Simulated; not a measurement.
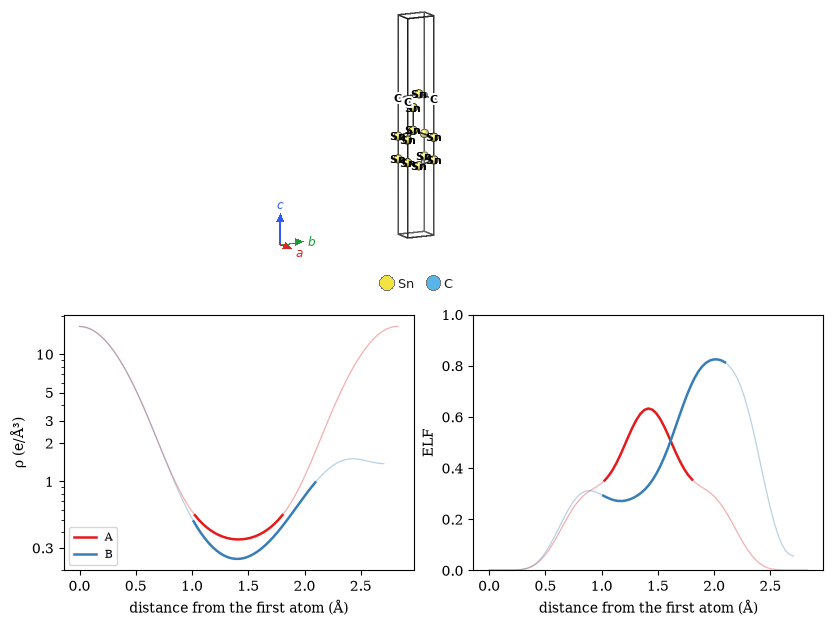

Figure 1: Sn6C (slab). Valence charge density (pseudo) and electron localisation function along straight lines between neighbouring atoms. Thin, pale parts lie inside the atomic spheres. The structure is drawn too.

Computed with DFT PBEsol, scalar-relativistic, plane waves, PAW.

The density is the valence pseudo-density of a PAW calculation; it isn't the true density close to the nuclei.

Question: Which curve belongs to which contact (Sn–C and Sn–Sn)? The first atom named is at distance zero.

Answer: Curve A: Sn–Sn (2.83 Å): ρ is about 0.35 e/Å³ halfway; the ELF peaks at about 0.65 between the atoms. Curve B: Sn–C (2.70 Å): ρ at the midpoint is about 0.25 e/Å³; the ELF is about 0.30 at the midpoint; no shared electron pair shows on this line.

Run time: the PBEsol relaxation behind this (7 atoms in its input) took 8.7 min on one thread of Intel Xeon at 2.5 GHz (Skylake/Cascade Lake), with a peak memory of 0.72 GiB. The host was shared with other jobs. The program was a development build.
